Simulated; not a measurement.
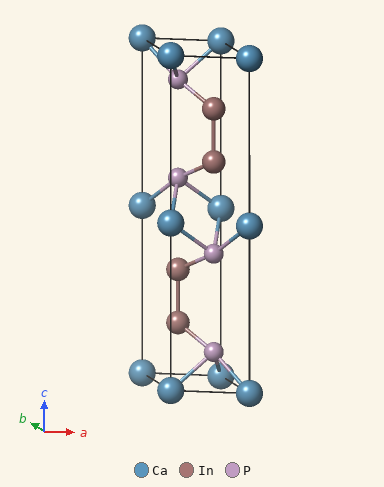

View slightly off an axis, drawn as a ball-and-stick model. Thin lines show the conventional unit cell, with boundary atoms drawn in all their periodic places.

The lattice constants are a = 3.982 Å, b = 3.982 Å, c = 17.234 Å, α = 90.00°, β = 90.00°, γ = 120.00°.

Bond cut-offs: Ca–P up to 3.66 Å, In–In up to 3.01 Å, In–P up to 3.24 Å (cut-off distances).

### What is the formula unit?

CaIn$_{2}$P$_{2}$. The cell holds 2 Ca, 4 In, 4 P, counting shared atoms by their share.

### Name the space group.

P6_3/mmc (No. 194), with Ca on 2a, In on 4f and P on 4f.

### What extended units do the bonds make?

With all bonds counted the structure is a three-dimensional framework. Leaving out the bonds to Ca, what remains is InP layers parallel to (001).

The model is a measured structure from the Crystallography Open Database, scaled to 97.0 % of the listed volume; its atoms and cell weren't optimised. A calculation with the program used it as input.

At this level of theory the cell isn't at rest (compressed, at 4 GPa), so its distances can differ from those at equilibrium, the more so the softer the solid.

Time and hardware: the run behind this (10 atoms in its input) took 4.8 min (wall time) on one thread (processor not recorded). The program was a development build.
